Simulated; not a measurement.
# Two runs on InP

System: InP (F-43m, 2 atoms in the cell).
Method of run A: DFT, PBEsol, all-electron LAPW, scalar-relativistic; levels and slopes on a fine mesh, independent-particle optical spectra, no spin polarisation.

The structure derives from an entry of the Crystallography Open Database. Text and figures count atoms from 1; the logs count them from 0 in places.

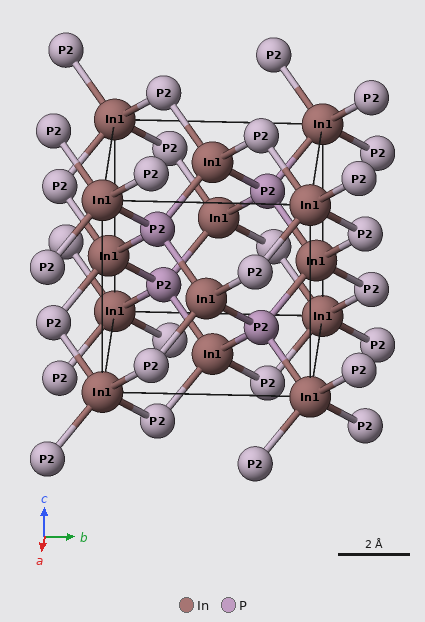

The structure (ball-and-stick view of the cell 4 times as large as that of the calculation, set on its symmetry axes, seen at an oblique angle; neighbours outside the cell are drawn fainter; atoms are numbered from 1 in the order of the input).

## Input file, run A
```yaml
crystal:
  lattice:
    - [0.0, 2.93923924913, 2.93923924913]
    - [2.93923924913, 0.0, 2.93923924913]
    - [2.93923924913, 2.93923924913, 0.0]
  atoms:
    - { symbol: In, position: [0.0, 0.0, 0.0] }
    - { symbol: P, position: [0.75, 0.75, 0.75] }
kpoints:
  mp_grid: { grid: [6, 6, 6] }
scf:
  occupations: { method: fixed }
hamiltonian:
  xc: pbesol
  pseudopotentials: { kind: all_electron, lapw: { basis_error: 0.001 } }
output:
  forces: true
  stress: true
  eigenvalues: true
  eigenstates:
    nscf_kmesh: { grid: [12, 12, 12] }
    de_dk: true
    e_range: [-9, 10.56888629933]
  optics:
    e_range: [0, 30]
    de: 0.2
    sigma: 0.1
    bands: { spectra_wanted_up_to: 30 }
    nscf_kmesh: { grid: [12, 12, 12] }
checkpoint:
  write: ck
  write_wavefunctions: false
```

Command:
```bash
dft run input.yaml --threads 1 --pin off --max-ram 3072MiB --backend cpu --events-out ev --progress --plain --runs-dir out
```

Hardware: 1 thread of AMD EPYC (Zen 3), 64 GiB of memory available, shared host.

## Output, shortened to warnings, some set-up lines, iterations and results (run A)
```
Basis set: ecut = 242.8710195443445 eV, 411 PW (Γ), exchange–correlation at level 2
Symmetry: 24 space group operations
k-points: 16 of 216 (time reversal used)
Initial density: superposition of atomic densities (chi_scale 0.1, normalization cell, long waves kept (reshape's long-wave potential 0.00 eV rms))
[...]
SCF iter   1: F=—  HF=-169267.719241 eV  |F-HF|=—  |Δ(HF+E_count)|=         —  Δρ=3.48e-2  dr2=1.12e0  ethr=3.30e-3  ⟨swp⟩=2.0  Hψ=2281  notcnv=0
SCF iter   2: F=—  HF=-169267.346067 eV  |F-HF|=—  |Δ(HF+E_count)|=   3.73e-1  Δρ=1.20e-2  dr2=6.46e-2  ethr=1.90e-4  ⟨swp⟩=2.1  Hψ=1825  notcnv=0  defer=1
SCF iter   3: F=—  HF=-169267.314942 eV  |F-HF|=—  |Δ(HF+E_count)|=   3.11e-2  Δρ=5.79e-3  dr2=1.37e-2  ethr=1.90e-4  ⟨swp⟩=2.7  Hψ=1004  notcnv=0
SCF iter   4: F=—  HF=-169267.312987 eV  |F-HF|=—  |Δ(HF+E_count)|=         —  Δρ=1.19e-3  dr2=7.48e-4  ethr=4.04e-5  ⟨swp⟩=2.4  Hψ=999  notcnv=0
SCF iter   5: F=—  HF=-169267.312518 eV  |F-HF|=—  |Δ(HF+E_count)|=   4.69e-4  Δρ=1.52e-4  dr2=1.01e-5  ethr=2.20e-6  ⟨swp⟩=2.8  Hψ=1008  notcnv=0
SCF iter   6: F=—  HF=-169267.312529 eV  |F-HF|=—  |Δ(HF+E_count)|=   1.08e-5  Δρ=2.96e-5  dr2=3.65e-7  ethr=2.98e-8  ⟨swp⟩=3.2  Hψ=1114  notcnv=0
SCF iter   7: F=—  HF=-169267.312529 eV  |F-HF|=—  |Δ(HF+E_count)|=   6.36e-7  Δρ=2.74e-6  dr2=4.33e-9  ethr=1.07e-9  ⟨swp⟩=3.6  Hψ=1131  notcnv=0
SCF iter   8: F=—  HF=-169267.312529 eV  |F-HF|=—  |Δ(HF+E_count)|=   5.82e-9  Δρ=3.67e-7  dr2=5.65e-11  ethr=1.27e-11  ⟨swp⟩=3.5  Hψ=1129  notcnv=0
SCF iter   9: F=-169267.312529 eV  HF=-169267.312529 eV  |F-HF|=1.16e-10  |Δ(HF+E_count)|=  5.82e-11  Δρ=4.07e-8  dr2=1.12e-12  ethr=2.36e-12 (applied; sched 1.00e-12)  …
SCF 1 converged in 9 iterations: F = -169267.312529 eV  dr2 = 1.12e-12
NSCF: frozen V_eff on 72 k-points
NSCF: frozen V_eff on 1 k-points
NSCF: frozen V_eff on 72 k-points
SCF converged after 9 iterations
Free energy (F): -169267.312529 eV
Harris-Foulkes:  -169267.312529 eV  (|F-HF|=1.16e-10)
Internal energy: -169267.312529 eV  (E = F + TS)
E sigma→0 (E₀):  -169267.312529 eV
Fermi energy:    8.873832 eV
--- Per-component energies (eV) ---
  E_band       = -1588.167395
  E_kinetic    = 177222.268980
  E_xc         = -4895.157895
  E_electrostatic = -341594.423614  (all electrons and nuclei)
  E_smearing   = -0.000000  (= −TS)
  E_closure    = 0.000000  (closes the sum)
  E_atoms      = -169258.199424  (free atoms, spherical and without spin; not in F)
  Σ components = -169267.312529   (vs F -169267.312529, Δ=0.00e0)
  Basis errors (estimates in eV, not in F): energy 4.5e-4 per atom: plane waves 4.1e-4 (2.4e-4 summed), levels above the bands 0.0e0, relativity 3.7e-9, radial functions 4.0e-5, core shells 6.1e-8; eigenvalues (radial functions only) 1.1e-6; not estimated: angular momenta, meshes, grids; target …
--- Forces (eV/Å), atoms counted from 1 ---
  atom   1  In     0.00000000    -0.00000000    -0.00000000
  atom   2  P     -0.00000000     0.00000000     0.00000000
  max |Σ_I F_I| component: 1.85e-17 eV/Å
--- Stress (GPa, compression-positive) ---
       -0.011381      -0.000000       0.000000
       -0.000000      -0.011381       0.000000
        0.000000       0.000000      -0.011381
  P = ⅓ Tr σ = -0.0114 GPa (-0.114 kbar)
--- Fermi surface from the table of eigenstates not read: on its mesh, or on one of the eight of every second point, the electrons fill whole bands (an insulator's do; a metal wants a denser output.eigenstates.nscf_kmesh) ---
```

The input of run B differs as follows (lines with − go, lines with + come):
```diff
-  occupations: { method: fixed }
+  occupations: { method: methfessel_paxton, width: 0.15 }
+  mixing: { algorithm: msr1, beta: 0.2 }
```

How does run B compare with run A?

The free energy of run B is 0.01 meV per atom higher, which comes mainly from the change of smearing; a solver setting shouldn't move a converged energy.

## Output, shortened to warnings, some set-up lines, iterations and results (run B)
```
Basis set: ecut = 242.8710195443445 eV, 411 PW (Γ), exchange–correlation at level 2
Symmetry: 24 space group operations
k-points: 16 of 216 (time reversal used)
Initial density: superposition of atomic densities (chi_scale 0.1, normalization cell, long waves kept (reshape's long-wave potential 0.00 eV rms))
[...]
SCF iter   1: F=—  HF=-169267.719241 eV  |F-HF|=—  |Δ(HF+E_count)|=         —  Δρ=3.48e-2  dr2=1.12e0  ethr=3.30e-3  ⟨swp⟩=2.0  Hψ=2281  notcnv=0
SCF iter   2: F=—  HF=-169267.436027 eV  |F-HF|=—  |Δ(HF+E_count)|=   2.83e-1  S|Δr|=    0.00e0  Δρ=2.23e-2  dr2=3.96e-1  ethr=3.30e-3  ⟨swp⟩=2.0  Hψ=992  notcnv=0
SCF iter   3: F=—  HF=-169267.317110 eV  |F-HF|=—  |Δ(HF+E_count)|=   1.19e-1  S|Δr|=    0.00e0  Δρ=7.64e-3  dr2=2.30e-2  ethr=6.79e-5  ⟨swp⟩=2.0  Hψ=1682  notcnv=0
SCF iter   4: F=—  HF=-169267.312536 eV  |F-HF|=—  |Δ(HF+E_count)|=         —  Δρ=8.68e-4  dr2=3.03e-4  ethr=6.75e-5  ⟨swp⟩=2.0  Hψ=929  notcnv=0
SCF iter   5: F=—  HF=-169267.312506 eV  |F-HF|=—  |Δ(HF+E_count)|=   3.01e-5  S|Δr|=    0.00e0  Δρ=1.51e-4  dr2=7.71e-6  ethr=8.90e-7  ⟨swp⟩=2.9  Hψ=954  notcnv=0
SCF iter   6: F=—  HF=-169267.312513 eV  |F-HF|=—  |Δ(HF+E_count)|=   7.62e-6  S|Δr|=    0.00e0  Δρ=3.92e-5  dr2=5.96e-7  ethr=2.27e-8  ⟨swp⟩=3.0  Hψ=966  notcnv=0
SCF iter   7: F=—  HF=-169267.312514 eV  |F-HF|=—  |Δ(HF+E_count)|=   7.67e-7  S|Δr|=    0.00e0  Δρ=6.12e-6  dr2=1.92e-8  ethr=1.75e-9  ⟨swp⟩=3.0  Hψ=988  notcnv=0
SCF iter   8: F=—  HF=-169267.312514 eV  |F-HF|=—  |Δ(HF+E_count)|=   3.26e-8  S|Δr|=    0.00e0  Δρ=9.36e-7  dr2=4.52e-10  ethr=5.64e-11  ⟨swp⟩=3.0  Hψ=994  notcnv=0
SCF iter   9: F=-169267.312514 eV  HF=-169267.312514 eV  |F-HF|=1.46e-10  |Δ(HF+E_count)|=   1.34e-9  S|Δr|=    0.00e0  Δρ=7.13e-8  dr2=3.20e-12  ethr=2.18e-12 (applied; …
SCF 1 converged in 9 iterations: F = -169267.312514 eV  dr2 = 3.20e-12
the search or the solves at the SCF's close seem to have found levels that the self-consistency loop had missed (the run counts 1). By its estimate they hold under 1e-12 electrons; where the run keeps them, the occupations were computed again with them
NSCF: frozen V_eff on 72 k-points
NSCF: frozen V_eff on 72 k-points
SCF converged after 9 iterations
Stability not checked: this state was not tested for a lower state beside it, because cold or Methfessel-Paxton smearing, or corrected tetrahedra, fill the levels in a way that the test cannot read (fill_not_monotonic; see scf.lower_state_search)
Free energy (F): -169267.312514 eV
Harris-Foulkes:  -169267.312514 eV  (|F-HF|=1.46e-10)
Internal energy: -169267.312628 eV  (E = F + TS)
E sigma→0 (E₀):  -169267.312543 eV
Entropy (-TS):   0.000114 eV (0.057 meV/atom)
Fermi energy:    9.184576 eV
Step filling:    the computed levels leave a gap of 0.5644 eV = 3.8 smearing widths at the electron count; against every level under it full and every level over it empty, smearing changes F+E_penalty+E_count by +0.015 meV and its σ→0 estimate by -0.013 meV
--- Per-component energies (eV) ---
  E_band       = -1588.167435
  E_kinetic    = 177222.265998
  E_xc         = -4895.157994
  E_electrostatic = -341594.420633  (all electrons and nuclei)
  E_smearing   = 0.000114  (= −TS)
  E_closure    = 0.000000  (closes the sum)
  E_atoms      = -169258.199424  (free atoms, spherical and without spin; not in F)
  Σ components = -169267.312514   (vs F -169267.312514, Δ=0.00e0)
  Basis errors (estimates in eV, not in F): energy 4.5e-4 per atom: plane waves 4.1e-4 (2.4e-4 summed), levels above the bands 0.0e0, relativity 3.8e-9, radial functions 4.0e-5, core shells 6.1e-8; eigenvalues (radial functions only) 1.1e-6; not estimated: angular momenta, meshes, grids; target …
--- Forces (eV/Å), atoms counted from 1 ---
  atom   1  In     0.00000000    -0.00000000     0.00000000
  atom   2  P     -0.00000000     0.00000000    -0.00000000
  max |Σ_I F_I| component: 3.24e-17 eV/Å
--- Stress (GPa, compression-positive) ---
       -0.014347       0.000000      -0.000000
        0.000000      -0.014347       0.000000
       -0.000000       0.000000      -0.014347
  P = ⅓ Tr σ = -0.0143 GPa (-0.143 kbar)
--- Fermi surface from the table of eigenstates not read: on its mesh, or on one of the eight of every second point, the electrons fill whole bands (an insulator's do; a metal wants a denser output.eigenstates.nscf_kmesh) ---
```

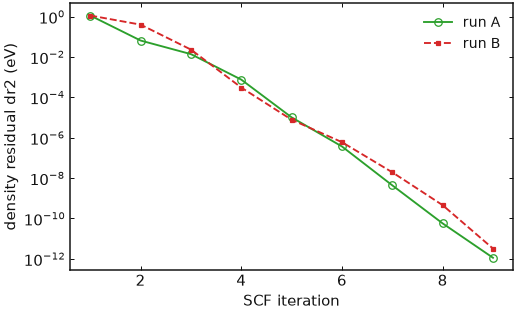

Convergence of the two runs: density residual dr2 against the SCF iteration. Run A takes 9 iterations in all, and run B takes 9.

## The two runs side by side

| quantity | run A | run B |
| --- | --- | --- |
| outcome | converged | converged |
| free energy per atom (eV) | −84633.6563 | −84633.6563 |
| gap on the mesh (eV) | 0.56 | – |
| pressure (GPa) | −0.01 | −0.01 |
| largest force (eV/Å) | 0.000 | 0.000 |
| irreducible k-points | 16 | 16 |
| plane waves at Γ | 411 | 411 |
| wall time (shared host) | 46 s | 45 s |

For run B: Warnings: the optical spectrum is taken on partly filled bands.
